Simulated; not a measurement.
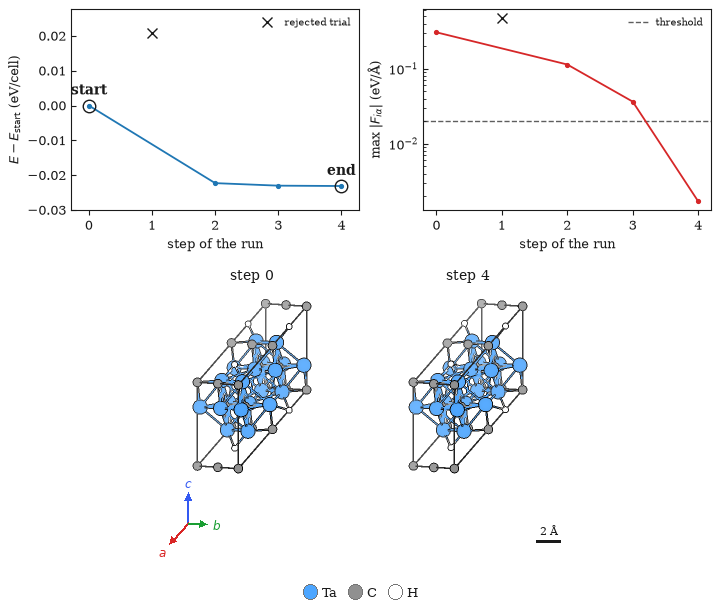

First and last geometry of a relaxation of a defect cell of composition Ta$_{8}$HC$_{4}$, with the history of the run. The picture is a ball-and-stick view of the conventional cell (2 times the calculation's cell), seen from a free direction. Lengths and directions refer to the drawn axes.

Case: H interstitial, charge +0, atoms relaxed.

Level of theory: DFT PBEsol, scalar-relativistic, plane waves, PAW. Settings: plane-wave cutoff 420 eV; k-point mesh 5 × 5 × 5; occupations gaussian; smearing width 0.1 eV; no spin polarisation; atoms relaxed in a fixed cell; force threshold 0.02 eV/Å; at most 60 steps.

Q: What do the curves and the structures tell?

A: It converged. The energy falls by 23.1 meV per cell of the calculation in 3 accepted moves (4 points after the start). Largest force component: 0.31 eV/Å at the start, 0.0017 eV/Å at the end. The line search rejected the trial step at point 1 of the run, counted from 0. The largest move is that of the H atom, 0.057 Å along [−2 0 1]. By element the largest moves are H 0.057 Å, Ta 0.018 Å, C 0.018 Å. The cell doesn't change. Some distances before and after: H–Ta 2.123 → 2.169 Å, H–Ta 2.138 → 2.176 Å, H–Ta 2.202 → 2.169 Å, Ta–Ta 3.064 → 3.035 Å. Bond angles that change, for instance: Ta–H–Ta 177.5° → 180.0°, Ta–H–Ta 93.6° → 91.4°, Ta–H–Ta 89.3° → 91.4°.

Limits of the set-up: the periodic images lie only 5.8 Å apart, so the values are limited by the cell's size.

Run time: the PBEsol relaxation behind this (13 atoms in its input) needed 2.5 min of wall time on 4 threads of Intel Xeon at 2.5 GHz (Skylake/Cascade Lake), with a peak memory of 0.97 GiB. The command was `dft run input.yaml --threads 4 --pin off --max-ram 10240MiB --backend cpu --events-out ev --progress --plain --runs-dir out`. The host was shared, so the time is rough. The program was a development build.
